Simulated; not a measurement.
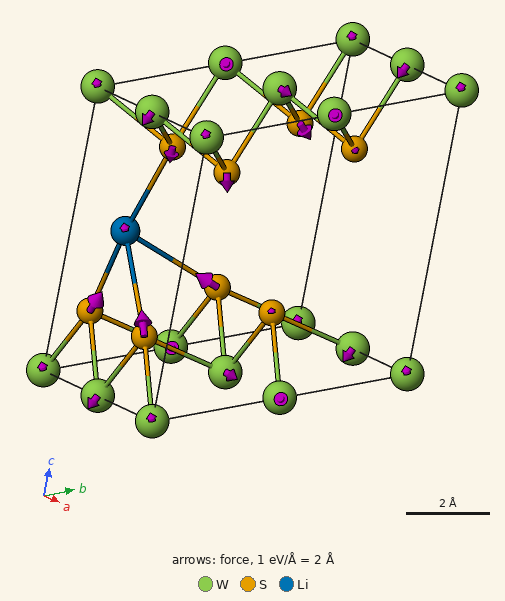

Starting geometry of a defect cell of composition LiW$_{4}$S$_{8}$ with the computed forces as purple arrows. Style: ball-and-stick. Shown: the cell of the calculation, reduced to other axes, slightly off an axis. Lengths and directions refer to the drawn axes.

Case: Li interstitial, charge +0, atoms relaxed.

Computed with DFT PBE, scalar-relativistic, plane waves, PAW. (plane-wave cutoff 420 eV; k-point mesh 3 × 3 × 3; occupations gaussian; smearing width 0.02 eV; collinear spin; atoms relaxed in a fixed cell; force threshold 0.02 eV/Å; at most 60 steps)

> What follows when this structure is relaxed?

It isn't relaxed: the largest force vector, on S atoms, is 0.37 eV/Å. The final displacements follow the starting forces only in part (cosine between the two patterns 0.38). The Li atom moves most: 0.26 Å along [−1 1 2]. Largest moves by element: Li 0.26 Å, S 0.07 Å, W 0.06 Å. The lattice vectors keep their values. Some distances before and after: Li–S 2.936 → 2.668 Å, Li–S 2.754 → 2.990 Å, Li–S 2.871 → 2.662 Å, Li–S 2.822 → 2.997 Å. Among the angles between lasting bonds that change: W–S–Li 92.5° → 87.6°, S–Li–S 68.8° → 73.3°, W–S–Li 140.7° → 136.3°. Over 5 accepted moves (6 points after the start) the energy falls by 71.4 meV per cell of the calculation. Largest force component: 0.27 eV/Å at the start, 0.0077 eV/Å at the end. 1 step only repeated the SCF at the same geometry. The program noted that the starting moments weren't kept.

Limits of the set-up: the periodic images lie only 6.4 Å apart, so the values are limited by the cell's size.

A run of the PBE relaxation behind this (13 atoms in its input) needed 1.9 min (wall time) on 4 threads of Arm Neoverse V2, with a peak memory of 0.96 GiB. Launch command: `dft run input.yaml --threads 4 --pin off --max-ram 8192MiB --backend cpu --events-out ev --progress --plain --runs-dir out`. The host was shared, and the program was a development build.
